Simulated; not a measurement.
**Geometry relaxation of GdPt₂Si₂ (part 1 of 3)**

GdPt₂Si₂ (P4/nmm, 10 atoms in the cell), computed with DFT PBEsol, scalar-relativistic, plane waves, PAW, spin-polarised.

The structure derives from an entry of the Crystallography Open Database. Figures and captions count atoms from 1; the log counts them from 0 in places.

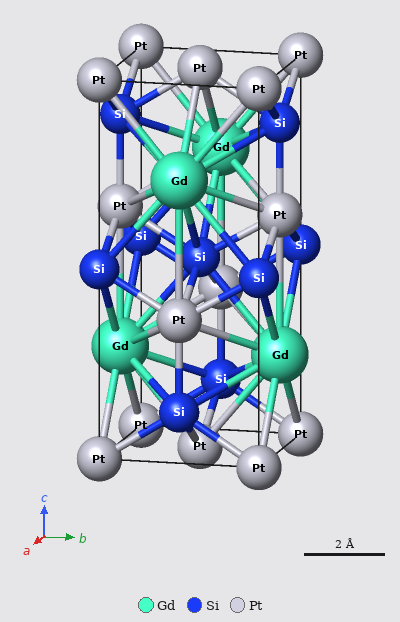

*The structure as given in the input (ball-and-stick view of the cell of the calculation, seen slightly off an axis). An atom can appear more than once, as a periodic image.*

Input file:
```yaml
crystal:
  lattice:
    - [4.1691307392, 0.0, 0.0]
    - [0.0, 4.1691307392, 0.0]
    - [0.0, 0.0, 9.7995737642]
  atoms:
    - { symbol: Gd, position: [0.0, 0.5, 0.7460994074], spin: 7.65 }
    - { symbol: Gd, position: [0.5, 0.0, 0.2539005926], spin: 7.65 }
    - { symbol: Si, position: [0.0, 0.0, 0.5] }
    - { symbol: Si, position: [0.5, 0.5, 0.5] }
    - { symbol: Si, position: [0.0, 0.5, 0.133994164] }
    - { symbol: Si, position: [0.5, 0.0, 0.866005836] }
    - { symbol: Pt, position: [0.0, 0.0, 0.0] }
    - { symbol: Pt, position: [0.5, 0.5, 0.0] }
    - { symbol: Pt, position: [0.0, 0.5, 0.3767775049] }
    - { symbol: Pt, position: [0.5, 0.0, 0.6232224951] }
basis:
  ecutwfc: 420
kpoints:
  mp_grid: { grid: [8, 8, 4] }
hamiltonian:
  xc: pbesol
scf:
  occupations: { method: gaussian, width: 0.05 }
  lower_state_search: "off"
output:
  forces: true
  stress: true
  eigenvalues: true
  populations: true
  hubbard: { sites: [{ species: Gd, l: f }] }
  write_density: true
  write_potential: true
  elf: true
  volumetric_format: npy
magnetization:
  spin_polarized: true
relax:
  adjacent_minimum: "off"
  f_tol: 0.005
  max_steps: 80
  cell: { stress_tol: 0.05 }
```

Launched with:
```bash
dft run input.yaml --threads 8 --pin off --max-ram 14336MiB --backend cpu --events-out ev --progress --plain --runs-dir out
```

What the program printed:
```
Gd: projections on atomic orbitals take those of the free atom [Kr 4d10] 4f7 5s2 5p6 5d1 6s2, of charge +0.00 (hamiltonian.pseudopotentials.projection_atoms); the dataset's partial waves leave at most 2.5e-4 of an orbital's norm unspanned inside its sphere
Engine: dft, x86_64-unknown-linux-gnu
Pseudopotentials: kind: paw
Pseudopotential: Gd, paw, valence charge 18, recommended cutoff 420 eV (normal), Gd.paw
Pseudopotential: Si, paw, valence charge 4, recommended cutoff 420 eV (normal), Si.paw
Pseudopotential: Pt, paw, valence charge 18, recommended cutoff 420 eV (normal), Pt.paw
Functional definition: PBEsol
  exchange = pbesol_x
  correlation = pbesol_c
Crystal: 10 atoms, lattice volume = 170.333 Å³
Basis set: ecut = 420 eV, 3297 PW (Γ), exchange–correlation on 60×60×144 points (8 copies of the dense FFT grid, shifted against one another)
Bands: 84, of which v1, the nominal top of the filled ones, is band 62 counted from 1 (61 counted from 0)
Symmetry: 16 space group operations
Space group: P4/nmm (ITA 129), of the structure as read, at distance tolerance 5.5e-5 Å
Magnetic group: BNS 129.411 (UNI 1071), of the structure as read, at distance tolerance 5.5e-5 Å
k-points: 45 of 256
Non-local potential: Gd, projectors of the file, l = 0: 3, l = 1: 2, l = 2: 2, l = 3: 3
Non-local potential: Si, projectors of the file, l = 0: 2, l = 1: 2, l = 2: 2
Non-local potential: Pt, projectors of the file, l = 0: 3, l = 1: 2, l = 2: 2, l = 3: 1
PAW form: soft (Blöchl's): semilocal exchange-correlation on the pseudo side does not see the compensation charge
PAW frozen core: Gd, regenerated for the run's functional, and the local potential with it (the file was generated under x = pbe(κ = 0.804, μ = 0.2195149727645171), c = pbe(β = 0.06672455060314922))
PAW frozen core: Si, regenerated for the run's functional, and the local potential with it (the file was generated under x = pbe(κ = 0.804, μ = 0.2195149727645171), c = pbe(β = 0.06672455060314922))
PAW frozen core: Pt, regenerated for the run's functional, and the local potential with it (the file was generated under x = pbe(κ = 0.804, μ = 0.2195149727645171), c = pbe(β = 0.06672455060314922))
PAW one-centre angular grid: Gd, 590 points (default); XC on 64 Gauss nodes
PAW one-centre angular grid: Si, 110 points (default); XC on 64 Gauss nodes
PAW one-centre angular grid: Pt, 590 points (default); XC on 64 Gauss nodes
Initial density: superposition of atomic densities (chi_scale 0.1, normalization cell, long waves kept (reshape's long-wave potential 0.09 eV rms))
Starting moments: Σ|m| = 15.3 μB on 2 of 10 sites
Initial wavefunctions: pseudopotential atomic-orbital guess
Functional: x = pbesol(κ = 0.804, μ = 0.12345679012345678), c = pbesol(β = 0.046)
SCF iter   1: F=—  HF=-70509.833626 eV  |F-HF|=—  |Δ(HF+E_count)|=         —  Δρ=4.80e-1 (↑1.92e-1 ↓4.80e-1)  dr2=1.09e3  dr2_m=4.83e1  M=2.608 μB ∫|m|=2.763 μB  β_m=0.03  ethr=3.10e-3  ⟨swp⟩=6.0  Hψ=27980  notcnv=0  defer=16
Mixer restart at iter 1: flushing history
preconditioner: auto → Kerker (q_TF=auto, 2.588 Å⁻¹)  [metal: Δε(μ)=0.007 eV  Ē_g=8.894 eV  σ=0.050 eV  W_gap=0.08  n_scr=56 (ndim 8)  ℏωp=26.7 eV  f_vac=0.000  D(μ)=10.59/eV (n_scr^D=102)]
spin=Collinear: Kerker preconditioning applied to the charge; magnetization (m = ρ↑ − ρ↓) channel mixes plain (no charge-response kernel on spin).
SCF iter   2: F=—  HF=-70495.876809 eV  |F-HF|=—  |Δ(HF+E_count)|=    1.40e1  Δρ=1.51e-1 (↑1.51e-1 ↓1.28e-1)  dr2=1.01e2  dr2_m=1.98e1  M=13.157 μB ∫|m|=13.493 μB  β_m=0.30  ethr=3.10e-3  ⟨swp⟩=2.8  Hψ=14011  notcnv=0  defer=1146
SCF iter   3: F=—  HF=-70501.913642 eV  |F-HF|=—  |Δ(HF+E_count)|=    6.04e0  Δρ=4.58e-1 (↑1.54e-1 ↓4.58e-1)  dr2=7.92e2  dr2_m=4.49e1  M=2.427 μB ∫|m|=2.633 μB  β_m=0.03  ethr=3.10e-3  ⟨swp⟩=3.9  Hψ=17566  notcnv=0  defer=933
Mixer restart at iter 3: flushing history
SCF iter   4: F=—  HF=-70488.785580 eV  |F-HF|=—  |Δ(HF+E_count)|=    1.31e1  Δρ=1.28e-1 (↑1.28e-1 ↓6.61e-2)  dr2=4.93e1  dr2_m=1.02e1  M=12.142 μB ∫|m|=12.276 μB  β_m=0.58  ethr=3.10e-3  ⟨swp⟩=3.0  Hψ=14102  notcnv=0  defer=1105
Mixer restart at iter 4: flushing history
SCF iter   5: F=—  HF=-70488.063319 eV  |F-HF|=—  |Δ(HF+E_count)|=   7.22e-1  Δρ=1.26e-1 (↑7.54e-2 ↓1.26e-1)  dr2=7.03e0  dr2_m=1.53e1  M=14.364 μB ∫|m|=14.566 μB  β_m=0.36  ethr=3.10e-3  ⟨swp⟩=3.8  Hψ=14013  notcnv=0  defer=902
Mixer restart at iter 5: flushing history
SCF iter   6: F=—  HF=-70486.501229 eV  |F-HF|=—  |Δ(HF+E_count)|=    1.56e0  Δρ=8.73e-2 (↑4.94e-2 ↓8.73e-2)  dr2=4.58e0  dr2_m=6.87e0  M=14.265 μB ∫|m|=14.494 μB  β_m=0.67  ethr=3.10e-3  ⟨swp⟩=2.4  Hψ=10810  notcnv=0  defer=862
Mixer restart at iter 6: flushing history
SCF iter   7: F=—  HF=-70485.113128 eV  |F-HF|=—  |Δ(HF+E_count)|=    1.39e0  Δρ=3.52e-2 (↑1.81e-2 ↓3.52e-2)  dr2=2.21e0  dr2_m=8.46e-1  M=14.048 μB ∫|m|=14.283 μB  β_m=1.00  ethr=3.10e-3  ⟨swp⟩=2.5  Hψ=12409  notcnv=0  defer=862
SCF iter   8: F=—  HF=-70485.965675 eV  |F-HF|=—  |Δ(HF+E_count)|=   8.53e-1  Δρ=1.22e-2 (↑7.38e-3 ↓1.22e-2)  dr2=4.84e-1  dr2_m=1.89e-2  M=14.058 μB ∫|m|=14.252 μB  β_m=0.30  ethr=1.78e-3  ⟨swp⟩=2.2  Hψ=10921  notcnv=0  defer=876
Mixer restart at iter 8: flushing history
spin-set hold released at iteration 8 (site moments contracting): the magnetisation degrees of freedom join the quasi-Newton model from the next iteration; the mixer history was flushed
SCF iter   9: F=—  HF=-70487.385582 eV  |F-HF|=—  |Δ(HF+E_count)|=    1.42e0  Δρ=7.46e-3 (↑5.07e-3 ↓7.46e-3)  dr2=2.51e-1  dr2_m=6.79e-3  M=14.037 μB ∫|m|=14.220 μB  β_m=0.65  ethr=3.91e-4  ⟨swp⟩=2.0  Hψ=11627  notcnv=0  defer=900
SCF iter  10: F=—  HF=-70488.893020 eV  |F-HF|=—  |Δ(HF+E_count)|=    1.51e0  Δρ=9.08e-3 (↑6.07e-3 ↓9.08e-3)  dr2=4.13e-1  dr2_m=5.55e-3  M=14.193 μB ∫|m|=14.338 μB  β_m=0.50  ethr=2.03e-4  ⟨swp⟩=3.3  Hψ=14052  notcnv=0  defer=902
SCF iter  11: F=—  HF=-70488.750537 eV  |F-HF|=—  |Δ(HF+E_count)|=   1.42e-1  Δρ=2.86e-3 (↑1.16e-3 ↓2.86e-3)  dr2=4.33e-2  dr2_m=1.58e-3  M=14.099 μB ∫|m|=14.266 μB  β_m=0.75  ethr=2.03e-4  ⟨swp⟩=3.2  Hψ=13058  notcnv=0  defer=902
SCF iter  12: F=—  HF=-70488.738928 eV  |F-HF|=—  |Δ(HF+E_count)|=   1.16e-2  Δρ=1.09e-3 (↑4.78e-4 ↓1.09e-3)  dr2=6.25e-3  dr2_m=5.34e-4  M=14.063 μB ∫|m|=14.229 μB  β_m=0.79  ethr=3.49e-5  ⟨swp⟩=2.2  Hψ=12364  notcnv=0  defer=902
SCF iter  13: F=—  HF=-70488.739270 eV  |F-HF|=—  |Δ(HF+E_count)|=   3.42e-4  Δρ=5.71e-4 (↑2.67e-4 ↓5.71e-4)  dr2=3.26e-3  dr2_m=7.53e-5  M=14.058 μB ∫|m|=14.223 μB  β_m=0.89  ethr=5.04e-6  ⟨swp⟩=2.0  Hψ=11134  notcnv=0  defer=902
SCF iter  14: F=—  HF=-70488.739161 eV  |F-HF|=—  |Δ(HF+E_count)|=   1.09e-4  Δρ=2.66e-4 (↑2.49e-4 ↓2.66e-4)  dr2=4.90e-4  dr2_m=2.11e-6  M=14.053 μB ∫|m|=14.217 μB  β_m=0.72  ethr=2.63e-6  ⟨swp⟩=2.0  Hψ=10781  notcnv=0  defer=902
SCF iter  15: F=—  HF=-70488.738976 eV  |F-HF|=—  |Δ(HF+E_count)|=   1.85e-4  Δρ=1.39e-4 (↑6.79e-5 ↓1.39e-4)  dr2=9.06e-5  dr2_m=1.34e-5  M=14.056 μB ∫|m|=14.221 μB  β_m=0.83  ethr=3.95e-7  ⟨swp⟩=2.0  Hψ=11482  notcnv=0  defer=902
SCF iter  16: F=—  HF=-70488.738984 eV  |F-HF|=—  |Δ(HF+E_count)|=   7.30e-6  Δρ=5.35e-5 (↑1.46e-5 ↓5.35e-5)  dr2=9.55e-6  dr2_m=9.97e-7  M=14.057 μB ∫|m|=14.221 μB  β_m=0.91  ethr=7.31e-8  ⟨swp⟩=2.0  Hψ=10293  notcnv=0  defer=902
SCF iter  17: F=—  HF=-70488.738983 eV  |F-HF|=—  |Δ(HF+E_count)|=   6.46e-7  Δρ=1.39e-5 (↑5.56e-6 ↓1.39e-5)  dr2=8.67e-7  dr2_m=7.38e-8  M=14.057 μB ∫|m|=14.221 μB  β_m=0.89  ethr=7.70e-9  ⟨swp⟩=2.0  Hψ=10772  notcnv=0  defer=902
SCF iter  18: F=—  HF=-70488.738983 eV  |F-HF|=—  |Δ(HF+E_count)|=   6.38e-8  Δρ=4.94e-6 (↑2.11e-6 ↓4.94e-6)  dr2=1.03e-7  dr2_m=6.42e-9  M=14.057 μB ∫|m|=14.221 μB  β_m=0.85  ethr=6.99e-10  ⟨swp⟩=2.1  Hψ=9381  notcnv=0  defer=902
SCF iter  19: F=-70488.738983 eV  HF=-70488.738983 eV  |F-HF|=4.79e-9  |Δ(HF+E_count)|=   1.27e-8  Δρ=6.96e-7 (↑6.96e-7 ↓6.25e-7)  dr2=4.46e-9  dr2_m=7.68e-11  M=14.057 μB ∫|m|=14.221 μB  ethr=8.06e-11  ⟨swp⟩=16.1  Hψ=54569  notcnv=0
SCF 1 converged in 19 iterations: F = -70488.738983 eV  dr2 = 4.46e-9
  greatest PAW one-centre occupation: 1.000 electrons in one spin orbital (limit 2), on the Pt atom at site 9 (counted from 0), in its partial waves of l = 0
relax step   1: F+E_penalty+E_count = -70488.73898294 eV  Δ(F+E_penalty+E_count) = +0.000e0 eV  max|allowed force component| = 6.775e-2 eV/Å  Δτ_max = 0.0000 Å  P = +0.026 GPa  Ω = 170.333 Å³  (19 SCF iters, dr2 threshold 1.00e-7 eV, accepted)
Crystal: 10 atoms, lattice volume = 170.353 Å³
Initial density: handed on by an earlier stage of this run
Starting moments: Σ|m| = 15.3 μB on 2 of 10 sites; this step starts from the density that it was given
Initial wavefunctions: those handed on with the density
iter 1 solved again at ethr=3.51e-5 eV; its pass at ethr=3.10e-3 eV (dr2=4.35e-2 eV) is discarded
SCF iter   1: F=—  HF=-70488.702200 eV  |F-HF|=—  |Δ(HF+E_count)|=         —  Δρ=9.65e-3 (↑8.11e-3 ↓9.65e-3)  dr2=4.43e-2  dr2_m=1.22e-1  M=14.042 μB ∫|m|=14.216 μB  β_m=0.30  ethr=3.51e-5  ⟨swp⟩=2.0  Hψ=24095  notcnv=0
preconditioner: auto → Kerker (q_TF=auto, 2.588 Å⁻¹)  [metal: Δε(μ)=0.006 eV  Ē_g=9.467 eV  σ=0.050 eV  W_gap=0.06  n_scr=56 (ndim 8)  ℏωp=26.7 eV  f_vac=0.000  D(μ)=4.55/eV (n_scr^D=30)]
spin=Collinear: Kerker preconditioning applied to the charge; magnetization (m = ρ↑ − ρ↓) channel mixes plain (no charge-response kernel on spin).
SCF iter   2: F=—  HF=-70488.719900 eV  |F-HF|=—  |Δ(HF+E_count)|=   1.77e-2  Δρ=6.95e-3 (↑5.87e-3 ↓6.95e-3)  dr2=2.58e-2  dr2_m=6.38e-2  M=14.043 μB ∫|m|=14.217 μB  β_m=0.65  ethr=3.51e-5  ⟨swp⟩=1.5  Hψ=7650  notcnv=0
SCF iter   3: F=—  HF=-70488.739700 eV  |F-HF|=—  |Δ(HF+E_count)|=   1.98e-2  Δρ=3.73e-4 (↑2.51e-4 ↓3.73e-4)  dr2=4.23e-3  dr2_m=2.80e-5  M=14.040 μB ∫|m|=14.211 μB  β_m=0.63  ethr=2.08e-5  ⟨swp⟩=2.0  Hψ=13559  notcnv=0
SCF iter   4: F=—  HF=-70488.739459 eV  |F-HF|=—  |Δ(HF+E_count)|=   2.41e-4  Δρ=2.62e-4 (↑1.58e-4 ↓2.62e-4)  dr2=1.35e-3  dr2_m=2.19e-5  M=14.048 μB ∫|m|=14.218 μB  β_m=0.71  ethr=3.41e-6  ⟨swp⟩=2.0  Hψ=8792  notcnv=0
SCF iter   5: F=—  HF=-70488.739419 eV  |F-HF|=—  |Δ(HF+E_count)|=   3.98e-5  Δρ=3.25e-4 (↑1.59e-4 ↓3.25e-4)  dr2=7.39e-4  dr2_m=1.94e-5  M=14.041 μB ∫|m|=14.210 μB  β_m=0.55  ethr=1.09e-6  ⟨swp⟩=2.0  Hψ=11833  notcnv=0
SCF iter   6: F=—  HF=-70488.739268 eV  |F-HF|=—  |Δ(HF+E_count)|=   1.51e-4  Δρ=4.53e-5 (↑4.53e-5 ↓3.07e-5)  dr2=4.47e-5  dr2_m=8.69e-7  M=14.046 μB ∫|m|=14.215 μB  β_m=0.73  ethr=5.96e-7  ⟨swp⟩=2.0  Hψ=9203  notcnv=0
SCF iter   7: F=—  HF=-70488.739257 eV  |F-HF|=—  |Δ(HF+E_count)|=   1.11e-5  Δρ=1.50e-5 (↑1.50e-5 ↓1.13e-5)  dr2=1.58e-6  dr2_m=7.83e-8  M=14.046 μB ∫|m|=14.215 μB  β_m=0.87  ethr=3.60e-8  ⟨swp⟩=1.8  Hψ=7775  notcnv=0
iter 8 did not close the SCF: its close was put off until two iterations running show no level that it waits for move by more than its bar (scf_convergence_deferred on its scf_iter line)
SCF iter   8: F=-70488.739256 eV  HF=-70488.739256 eV  |F-HF|=3.40e-8  |Δ(HF+E_count)|=   1.97e-7  Δρ=2.74e-6 (↑2.74e-6 ↓2.68e-6)  dr2=7.42e-8  dr2_m=1.51e-9  M=14.046 μB ∫|m|=14.215 μB  β_m=0.93  ethr=2.31e-10  ⟨swp⟩=12.0  Hψ=57026  notcnv=0
iter 9 did not close the SCF: its close was put off until two iterations running show no level that it waits for move by more than its bar (scf_convergence_deferred on its scf_iter line)
SCF iter   9: F=-70488.739256 eV  HF=-70488.739256 eV  |F-HF|=4.45e-9  |Δ(HF+E_count)|=   7.92e-9  Δρ=9.77e-7 (↑7.83e-7 ↓9.77e-7)  dr2=7.21e-9  dr2_m=1.09e-10  M=14.046 μB ∫|m|=14.215 μB  β_m=0.95  ethr=5.99e-11  ⟨swp⟩=6.0  Hψ=43494  notcnv=0
SCF iter  10: F=-70488.739256 eV  HF=-70488.739256 eV  |F-HF|=6.11e-10  |Δ(HF+E_count)|=   1.37e-9  Δρ=2.90e-7 (↑2.90e-7 ↓2.75e-7)  dr2=8.74e-10  dr2_m=6.41e-12  M=14.046 μB ∫|m|=14.215 μB  ethr=5.81e-12  ⟨swp⟩=5.1  Hψ=40397  notcnv=0
SCF 2 converged in 10 iterations: F = -70488.739256 eV  dr2 = 8.74e-10
```

The PBEsol cell relaxation behind this (10 atoms in its input) took 20 s of wall time on 8 threads of AMD EPYC 9R45 (Zen 5), with a peak memory of 1.5 GiB. The host was shared with other jobs. The program was a development build.
